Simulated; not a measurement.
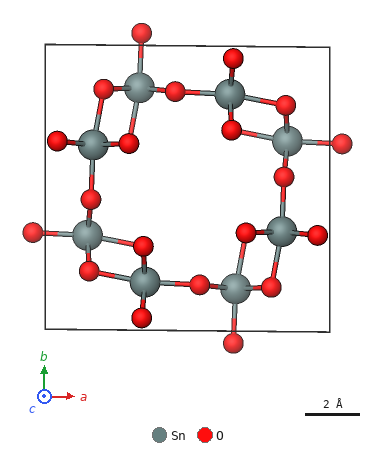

Starting structure of a crystal of SnO2 (set up in C2/m). A ball-and-stick model of the larger cell on standard axes (2 times the calculation's cell), seen along the c axis.

The run lets the atoms move in a fixed cell, from this start: strain = -0.01. The cell is held at a strain of −1.0 % (one member of a series).

Level of theory: Kohn-Sham DFT of a periodic cell, PBE, built-in PAW.

Input
```yaml
crystal:
  lattice:
    - [-5.40017655, 5.40017655, 1.616233]
    - [5.40017655, -5.40017655, 1.616233]
    - [5.34644345, 5.34644345, -1.616233]
  atoms:
    - { symbol: Sn, position: [0.3510765, 0.8310675, 0.182144] }
    - { symbol: Sn, position: [0.8310675, 0.6489235, 0.479991] }
    - { symbol: Sn, position: [0.1689325, 0.3510765, 0.520009] }
    - { symbol: Sn, position: [0.6489235, 0.1689325, 0.817856] }
    - { symbol: O, position: [0.2056015, 0.1549285, 0.36053] }
    - { symbol: O, position: [0.8450715, 0.2056015, 0.050673] }
    - { symbol: O, position: [0.7943985, 0.8450715, 0.63947] }
    - { symbol: O, position: [0.1549285, 0.7943985, 0.949327] }
    - { symbol: O, position: [0.1610445, 0.5429605, 0.704005] }
    - { symbol: O, position: [0.5429605, 0.8389555, 0.381916] }
    - { symbol: O, position: [0.4570395, 0.1610445, 0.618084] }
    - { symbol: O, position: [0.8389555, 0.4570395, 0.295995] }
hamiltonian:
  xc: pbe
  pseudopotentials: { kind: paw }
kpoints:
  mp_grid: { grid: [7, 7, 7] }
scf:
  occupations: { method: fermi_dirac, width: 0.05 }
output:
  forces: true
  stress: true
  eigenvalues: true
relax:
  f_tol: 0.01
  max_steps: 40
```

Run as
```bash
dft run input.yaml --threads 4 --pin off --max-ram 11264MiB --backend cpu --events-out ev --progress --plain --runs-dir out
```

Q: Predict the outcome.

A: The largest moves, 0.039 Å, are those of O atoms. Largest moves by element: O 0.039 Å, Sn 0.033 Å. The cell doesn't change. Among the contacts that change: O–Sn 2.148 → 2.134 Å, O–Sn 2.113 → 2.104 Å. Bond angles that change, for instance: O–Sn–O 171.7° → 169.0°. The space group stays C2/m (No. 12). The energy falls by 21.3 meV per cell of the calculation in 4 geometry steps. Largest force component: 0.21 eV/Å at the start, 0.0023 eV/Å at the end.

Cost: a run of the PBE relaxation behind this (12 atoms in its input) needed 1.7 min of wall time on 4 threads of Arm Neoverse V1, with a peak memory of 1.1 GiB. The host was shared, and the program was a development build.
